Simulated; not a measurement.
**CoO: geometry relaxation (part 2 of 2)**

The same run, continued: CoO (Fm-3m, 2 atoms in the cell); DFT PBE, scalar-relativistic, plane waves, PAW, spin-polarised; cutoff 420 eV, 16×16×16 k-mesh, Gaussian smearing of 0.1 eV, collinear spins. The structure derives from an entry of the Crystallography Open Database.

Geometry of the input (Å; fractional positions):
```
0.0000  2.1315  2.1315
2.1315  0.0000  2.1315
2.1315  2.1315  0.0000
Co 0.0000  0.0000  0.0000
O  0.5000  0.5000  0.5000
```

The program's output, continued
```
relax step   4: F+E_penalty+E_count = -5692.10955931 eV  Δ(F+E_penalty+E_count) = +8.141e-4 eV  max|allowed force component| = 3.911e-30 eV/Å  Δτ_max = 0.0000 Å  P = -0.067 GPa  Ω = 19.176 Å³  stress off target by 6.73e-2 GPa  SCF on the basis re-selected at this cell (its energy is not comparable with the rows above)  (9 SCF iters)
basis re-selected at this cell: Δ(F+E_penalty+E_count) = +8.141e-4 eV, ΔP = -0.067 GPa vs the last step (what re-selecting the basis moved, of the pressure what is left beyond the Pulay correction that the steps carried, after the strain that the cell walked since its last selection, with what the two solves' SCF thresholds leave and, on support functions, any second-order correction that the steps lacked; it is no measure of the basis error at this ecutwfc). This SCF's stress stands 6.73e-2 GPa from its target on what of the cell is left free (relax.cell.stress_tol is 5.00e-2 GPa) and its largest allowed force component is 3.91e-30 eV/Å (relax.f_tol is 5.00e-3 eV/Å): not within both, so this SCF does not close the relaxation
Crystal: 2 atoms, lattice volume = 19.169 Å³
iter 1 solved again at ethr=1.39e-10 eV; its pass at ethr=3.10e-3 eV (dr2=3.19e-8 eV) is discarded
SCF iter   1: F=—  HF=-5692.109594 eV  |F-HF|=—  |Δ(HF+E_count)|=         —  Δρ=3.03e-5 (↑2.89e-5 ↓3.03e-5)  dr2=4.96e-8  dr2_m=1.09e-7  M=2.931 μB ∫|m|=2.947 μB  β_m=0.65  ethr=1.39e-10  ⟨swp⟩=3.0  Hψ=32314  notcnv=0
preconditioner: auto → none  [metal: Δε(μ)=0.005 eV  Ē_g=15.478 eV  σ=0.100 eV  W_gap=0.03  n_scr=0 (ndim 8)  ℏωp=32.8 eV  f_vac=0.000  D(μ)=4.15/eV (n_scr^D=64)]
SCF iter   2: F=—  HF=-5692.109595 eV  |F-HF|=—  |Δ(HF+E_count)|=   5.65e-7  Δρ=3.50e-5 (↑1.29e-5 ↓3.50e-5)  dr2=1.05e-7  dr2_m=8.69e-8  M=2.931 μB ∫|m|=2.946 μB  β_m=0.30  ethr=1.39e-10  ⟨swp⟩=2.0  Hψ=8612  notcnv=0
SCF iter   3: F=—  HF=-5692.109595 eV  |F-HF|=—  |Δ(HF+E_count)|=   1.12e-7  Δρ=2.48e-5 (↑1.89e-5 ↓2.48e-5)  dr2=1.78e-8  dr2_m=7.85e-8  M=2.931 μB ∫|m|=2.946 μB  β_m=0.65  ethr=1.39e-10  ⟨swp⟩=2.0  Hψ=8613  notcnv=0
SCF iter   4: F=—  HF=-5692.109595 eV  |F-HF|=—  |Δ(HF+E_count)|=   2.49e-7  Δρ=2.30e-5 (↑1.11e-5 ↓2.30e-5)  dr2=2.73e-8  dr2_m=4.90e-8  M=2.931 μB ∫|m|=2.946 μB  β_m=0.82  ethr=7.74e-11  ⟨swp⟩=2.4  Hψ=7326  notcnv=0
SCF iter   5: F=—  HF=-5692.109595 eV  |F-HF|=—  |Δ(HF+E_count)|=   6.65e-8  Δρ=5.60e-6 (↑5.29e-6 ↓5.60e-6)  dr2=9.71e-9  dr2_m=1.68e-9  M=2.930 μB ∫|m|=2.946 μB  β_m=0.67  ethr=7.74e-11  ⟨swp⟩=2.0  Hψ=8717  notcnv=0
SCF iter   6: F=-5692.109595 eV  HF=-5692.109595 eV  |F-HF|=2.30e-9  |Δ(HF+E_count)|=   3.27e-9  Δρ=5.16e-6 (↑9.89e-7 ↓5.16e-6)  dr2=3.16e-9  dr2_m=1.41e-9  M=2.930 μB ∫|m|=2.946 μB  ethr=4.22e-11  ⟨swp⟩=1.9  Hψ=14353  notcnv=0
SCF 5 converged in 6 iterations: F = -5692.109595 eV  dr2 = 3.16e-9
relax step   5: F+E_penalty+E_count = -5692.10959521 eV  Δ(F+E_penalty+E_count) = -3.590e-5 eV  max|allowed force component| = 3.340e-29 eV/Å  Δτ_max = 0.0000 Å  P = -0.002 GPa  Ω = 19.169 Å³  energy of the carried Pulay correction = +3.432e-5 eV  (6 SCF iters, dr2 threshold 1.13e-8 eV, accepted)
iter 1 solved again at ethr=5.83e-9 eV; its pass at ethr=3.10e-3 eV (dr2=1.34e-6 eV) is discarded
SCF iter   1: F=—  HF=-5692.109568 eV  |F-HF|=—  |Δ(HF+E_count)|=         —  Δρ=2.40e-6 (↑2.40e-6 ↓1.90e-6)  dr2=1.69e-9  dr2_m=7.71e-11  M=2.930 μB ∫|m|=2.946 μB  β_m=0.65  ethr=5.83e-9  ⟨swp⟩=4.0  Hψ=38262  notcnv=0
SCF iter   2: F=—  HF=-5692.109568 eV  |F-HF|=—  |Δ(HF+E_count)|=  5.38e-10  Δρ=1.82e-6 (↑1.79e-6 ↓1.82e-6)  dr2=1.06e-9  dr2_m=2.07e-10  M=2.930 μB ∫|m|=2.946 μB  β_m=0.37  ethr=7.33e-12  ⟨swp⟩=2.0  Hψ=7617  notcnv=0
SCF iter   3: F=—  HF=-5692.109568 eV  |F-HF|=—  |Δ(HF+E_count)|=  3.73e-10  Δρ=1.04e-6 (↑8.58e-7 ↓1.04e-6)  dr2=1.12e-10  dr2_m=9.60e-11  M=2.930 μB ∫|m|=2.946 μB  β_m=0.69  ethr=4.62e-12  ⟨swp⟩=2.0  Hψ=6942  notcnv=0
SCF iter   4: F=—  HF=-5692.109568 eV  |F-HF|=—  |Δ(HF+E_count)|=  6.30e-10  Δρ=9.49e-7 (↑7.47e-7 ↓9.49e-7)  dr2=4.19e-11  dr2_m=1.18e-10  M=2.930 μB ∫|m|=2.946 μB  β_m=0.84  ethr=1.00e-12  ⟨swp⟩=2.1  Hψ=7043  notcnv=0
SCF iter   5: F=—  HF=-5692.109568 eV  |F-HF|=—  |Δ(HF+E_count)|=  9.00e-11  Δρ=1.22e-6 (↑4.59e-7 ↓1.22e-6)  dr2=2.90e-10  dr2_m=3.81e-11  M=2.930 μB ∫|m|=2.946 μB  β_m=0.64  ethr=1.00e-12  ⟨swp⟩=2.0  Hψ=8622  notcnv=0
SCF iter   6: F=—  HF=-5692.109568 eV  |F-HF|=—  |Δ(HF+E_count)|=  3.18e-11  Δρ=1.49e-7 (↑1.49e-7 ↓6.33e-8)  dr2=3.69e-12  dr2_m=5.97e-13  M=2.930 μB ∫|m|=2.946 μB  β_m=0.56  ethr=1.00e-12  ⟨swp⟩=2.7  Hψ=8793  notcnv=0
SCF iter   7: F=-5692.109568 eV  HF=-5692.109568 eV  |F-HF|=0.00e0  |Δ(HF+E_count)|=  1.82e-12  Δρ=9.45e-8 (↑3.42e-8 ↓9.45e-8)  dr2=1.17e-12  dr2_m=5.39e-13  M=2.930 μB ∫|m|=2.946 μB  ethr=1.00e-12  ⟨swp⟩=3.0  Hψ=18341  notcnv=0
SCF 6 converged in 7 iterations: F = -5692.109568 eV  dr2 = 1.17e-12
relax step   6: F+E_penalty+E_count = -5692.10956822 eV  Δ(F+E_penalty+E_count) = +2.699e-5 eV  max|allowed force component| = 4.970e-29 eV/Å  Δτ_max = 0.0000 Å  P = -0.003 GPa  Ω = 19.169 Å³  stress off target by 2.73e-3 GPa  SCF on the basis re-selected at this cell (its energy is not comparable with the rows above)  (7 SCF iters)
```

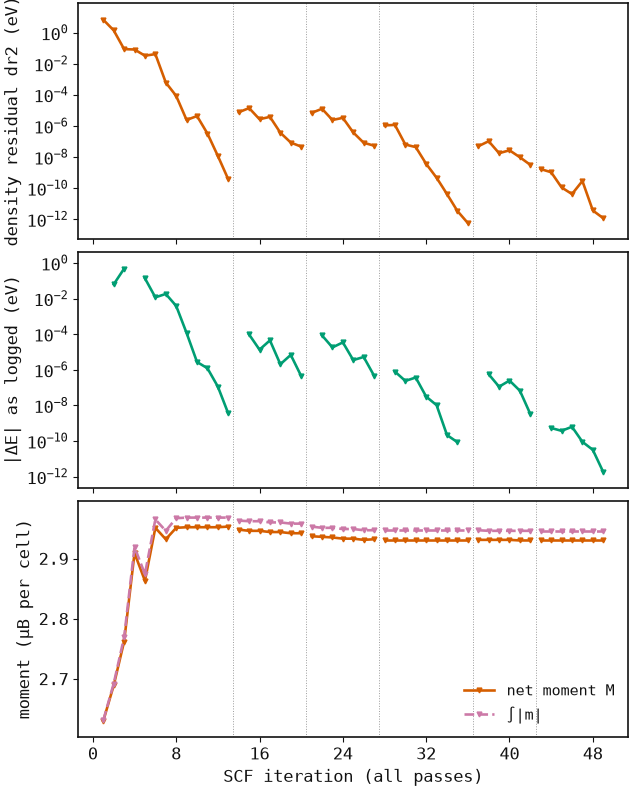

Fig. 1: Convergence of the self-consistent field: density residual dr2, size of the energy change and magnetic moment against the SCF iteration. The dotted lines part the SCF passes of the relaxation: geometry steps, rejected trials and re-solves on a re-selected basis. The 6 passes take 6 to 13 iterations each, 49 in all. The net moment goes from 2.6 to 2.9 μB per cell.

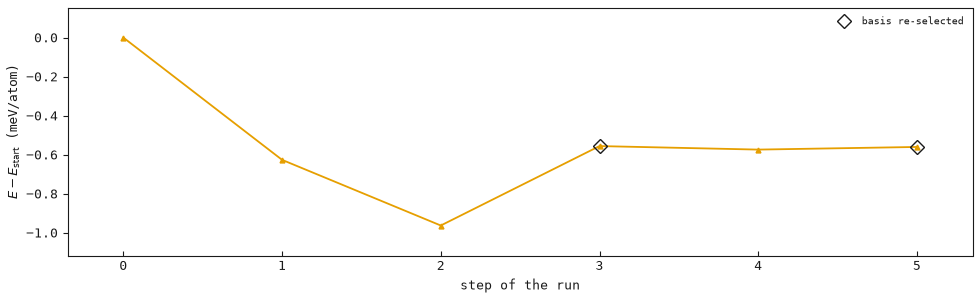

Fig. 2: Progress of the relaxation, step by step (the first geometry is step 0 here and step 1 in the log). The energy falls by 0.6 meV per atom in 3 geometry steps. All forces vanish by symmetry, so only the cell relaxes. The pressure goes from −1.72 to 0.00 GPa. The atoms keep their places relative to the cell (all moves are under 0.005 Å). Cell: a = b = c 4.263 → 4.248 Å (−0.3 %). Volume −1.0 %. Among the contacts that change: Co1–O2 2.131 → 2.124 Å. The space group stays Fm-3m (No. 225). The energy change given includes the shifts at the re-selections in mid-walk, which come without any move. A last SCF at the same geometry on a re-selected plane-wave basis shifts the energy by +0.0 meV per atom. (Atoms are counted from 1 in the order of the input.)

```
basis re-selected at this cell: Δ(F+E_penalty+E_count) = +2.699e-5 eV, ΔP = -0.001 GPa vs the last step (what re-selecting the basis moved, of the pressure what is left beyond the Pulay correction that the steps carried, after the strain that the cell walked since its last selection, with what the two solves' SCF thresholds leave and, on support functions, any second-order correction that the steps lacked; it is no measure of the basis error at this ecutwfc). This SCF's stress stands 2.73e-3 GPa from its target on what of the cell is left free (relax.cell.stress_tol is 5.00e-2 GPa) and its largest allowed force component is 4.97e-29 eV/Å (relax.f_tol is 5.00e-3 eV/Å): within both
SCF converged after 7 iterations
Magnetization: 2.9305 μB (12.9652 up, 10.0348 down)
Absolute magnetization: 2.9460 μB (∫|ρ↑−ρ↓|, with the PAW one-centre terms)
Spin contamination: 0.0078 ħ² per cell (⟨S²⟩ above its minimum at these occupations)
Per-site moments (μB) at R_I (Å): [(2.4913730485052668, 0.8762145813033708), (0.3218337867775747, 0.8762145813033708)]
Free energy (F): -5692.109568 eV
Harris-Foulkes:  -5692.109568 eV  (|F-HF|=0.00e0)
Internal energy: -5692.088827 eV  (E = F + TS)
E sigma→0 (E₀):  -5692.099198 eV
Entropy (-TS):   -0.020741 eV (-10.370 meV/atom)
Fermi energy:    14.056368 eV
--- Per-component energies (eV) ---
  E_band       = -302.096686
  E_kinetic    = 617.769210
  E_local      = -3421.463828  (includes V_loc(G=0)·N_el)
  E_nonlocal   = 514.246730
  E_hartree    = 1405.103455
  E_xc         = -228.710544
  E_vxc        = -293.934788  (∫ρ·V_xc dr)
  E_paw        = -1676.973118  (= ΣΔE_a)
  E_vpaw       = -528.923490  (= ΣTr[D̂ρ^β])
  E_aug_tail   = 0.002518  (compensation charges beyond the density's cutoff)
  E_ewald      = -2902.063248
  E_smearing   = -0.020741  (= −TS)
  E_closure    = -0.000000  (closes the sum)
  Σ components = -5692.109568   (vs F -5692.109568, Δ=0.00e0)
--- Forces (eV/Å), atoms counted from 1 ---
  atom   1  Co    -0.00000000     0.00000000     0.00000000
  atom   2  O      0.00000000    -0.00000000     0.00000000
  max |Σ_I F_I| component: 7.73e-29 eV/Å
--- Stress (GPa, compression-positive) ---
       -0.002730      -0.000000      -0.000000
       -0.000000      -0.002730       0.000000
       -0.000000       0.000000      -0.002730
  P = ⅓ Tr σ = -0.0027 GPa (-0.027 kbar)
--- Band table (eV; the first three rows and the last of 290) ---
  k-point 0 ↑: bands = ["-82.8380", "-46.1018", "-46.1018", "-46.1018", "-6.2758", "10.7537", "10.7537", "10.8463", "10.8463", "10.8463", "10.9424", "10.9424", "10.9424", "15.0005", "30.8027", "32.1179", "32.1179", "32.1179"]
  k-point 1 ↑: bands = ["-82.8379", "-46.1033", "-46.1020", "-46.1020", "-6.2342", "10.2223", "10.2223", "10.3192", "10.9466", "10.9466", "11.1974", "11.4160", "11.4160", "15.2947", "29.8525", "31.9857", "31.9857", "32.6128"]
  k-point 2 ↑: bands = ["-82.8375", "-46.1075", "-46.1026", "-46.1026", "-6.1135", "9.5111", "9.6755", "9.6755", "11.0248", "11.0248", "11.3638", "12.0083", "12.0083", "16.0036", "28.3555", "31.4784", "31.4784", "33.0109"]
  k-point 144 ↓: bands = ["-79.7668", "-43.1312", "-43.1312", "-43.1192", "-4.3127", "8.3455", "8.3455", "8.9434", "13.6626", "13.6626", "14.1940", "14.9726", "15.7044", "23.0448", "24.5467", "24.5467", "27.3402", "35.5363"]
--- Relaxed structure (4 steps of the walk, 4 accepted, 2 SCFs on fresh bases) ---
  F+E_penalty+E_count = -5692.10956822 eV   max|allowed force component| = 4.970e-29 eV/Å   (the final SCF, on the basis selected at the relaxed cell)
  cell:  # Å, volume = 19.1686 Å³
    - [-2.6727647100921956e-51, 2.124156560735445, 2.124156560735445]
    - [2.124156560735445, 3.917067250288486e-34, 2.124156560735445]
    - [2.124156560735445, 2.124156560735445, -1.0509204817847156e-34]
  atoms:
    - { symbol: Co, position: [5.882527050858845e-37, -7.059032461003006e-37, -9.412043281357672e-37] }
    - { symbol: O, position: [0.49999999999999994, 0.49999999999999994, 0.49999999999999994] }
--- Löwdin populations: 2 sites ---
  site symbol       q [e]    m [muB]
     0     Co     15.9059     2.5295
     1      O      6.9729     0.4055
  spilling = 0.005270 (of n_electrons = 23.000000)
```

Trajectory as extended XYZ (Å, eV, eV/Å), 6 frames, from step=1 to step=6
```
2
Lattice="0.0000 2.1315 2.1315 2.1315 0.0000 2.1315 2.1315 2.1315 0.0000" Properties=species:S:1:pos:R:3:forces:R:3 step=1 energy=-5692.10845 pressure_GPa=-1.72
Co    0.0000    0.0000    0.0000    0.0000   0.0000   0.0000
O     2.1315    2.1315    2.1315    0.0000   0.0000   0.0000
2
Lattice="0.0000 2.1279 2.1279 2.1279 0.0000 2.1279 2.1279 2.1279 0.0000" Properties=species:S:1:pos:R:3:forces:R:3 step=2 energy=-5692.10970 pressure_GPa=-0.84
Co    0.0000    0.0000    0.0000    0.0000   0.0000   0.0000
O     2.1279    2.1279    2.1279    0.0000   0.0000   0.0000
2
Lattice="0.0000 2.1244 2.1244 2.1244 0.0000 2.1244 2.1244 2.1244 0.0000" Properties=species:S:1:pos:R:3:forces:R:3 step=3 energy=-5692.11037 pressure_GPa=-0.00
Co    0.0000    0.0000    0.0000    0.0000   0.0000   0.0000
O     2.1244    2.1244    2.1244    0.0000   0.0000   0.0000
2
Lattice="0.0000 2.1244 2.1244 2.1244 0.0000 2.1244 2.1244 2.1244 0.0000" Properties=species:S:1:pos:R:3:forces:R:3 step=4 energy=-5692.10956 pressure_GPa=-0.07
Co    0.0000    0.0000    0.0000    0.0000   0.0000   0.0000
O     2.1244    2.1244    2.1244    0.0000   0.0000   0.0000
2
Lattice="0.0000 2.1242 2.1242 2.1242 0.0000 2.1242 2.1242 2.1242 0.0000" Properties=species:S:1:pos:R:3:forces:R:3 step=5 energy=-5692.10959 pressure_GPa=-0.00
Co    0.0000    0.0000    0.0000    0.0000   0.0000   0.0000
O     2.1242    2.1242    2.1242    0.0000   0.0000   0.0000
2
Lattice="0.0000 2.1242 2.1242 2.1242 0.0000 2.1242 2.1242 2.1242 0.0000" Properties=species:S:1:pos:R:3:forces:R:3 step=6 energy=-5692.10957 pressure_GPa=-0.00
Co    0.0000    0.0000    0.0000    0.0000   0.0000   0.0000
O     2.1242    2.1242    2.1242    0.0000   0.0000   0.0000
```

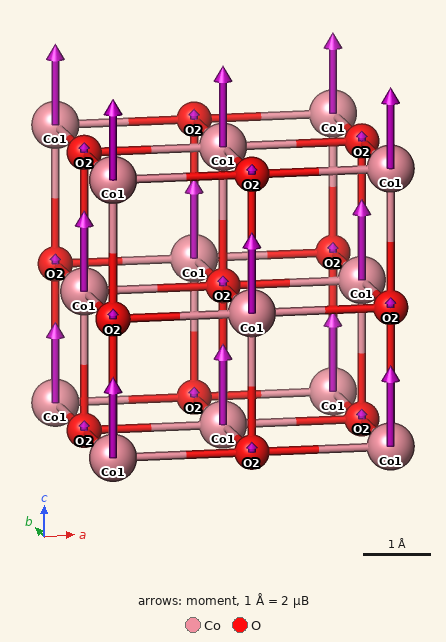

Fig. 3: Magnetic moments of the sites as pink arrows (ball-and-stick view of the cell 4 times as large as that of the calculation, set on its symmetry axes, seen slightly off an axis; atoms are numbered from 1 in the order of the input); small moments hardly show. The run is collinear, so the axis drawn is arbitrary. Site moments: Co1 (2.49 μB); O2 (0.32 μB). They are counted near the atoms and needn't add up to the moment of the cell.

Cost: a run of the PBE cell relaxation behind this (2 atoms in its input) took 38 s on one thread of Arm Neoverse V2. Command: `dft run input.yaml --threads 1 --pin off --max-ram 2560MiB --backend cpu --events-out ev --progress --plain --runs-dir out`. The host was shared, and the program was a development build.
